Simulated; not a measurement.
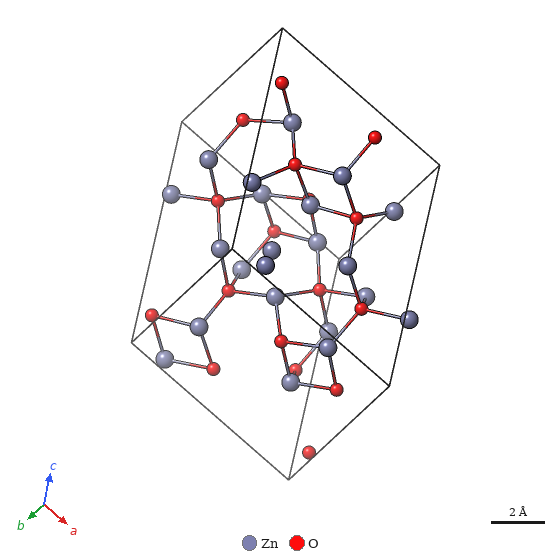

We look at a ball-and-stick model of the crystal from a general direction. The parallelepiped is the supercell. The host is ZnO, in a cell of 32 sites, and the cell carries a charge of -2.

What defect is present?

Zinc on an oxygen site (an antisite). It has no bonds drawn to it. Some metal-metal contacts may not be counted.

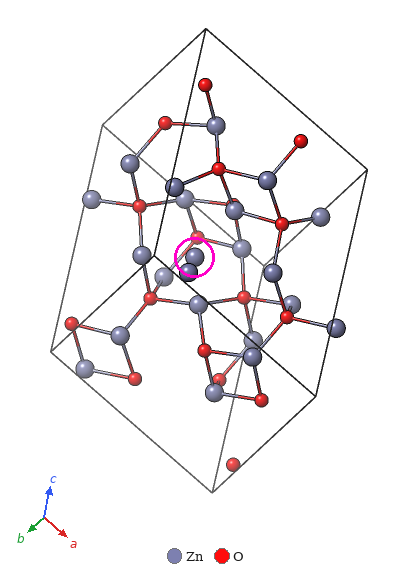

The same cell with a ring at the defect's site.

The atoms were relaxed in the host's cell with DFT PBE, scalar-relativistic, plane waves, PAW.

The PBE relaxation behind this (32 atoms in its input) needed 88 s (wall time) on 4 threads of Arm Neoverse V1, with a peak memory of 1.8 GiB. The machine was shared, and the program was a development build.
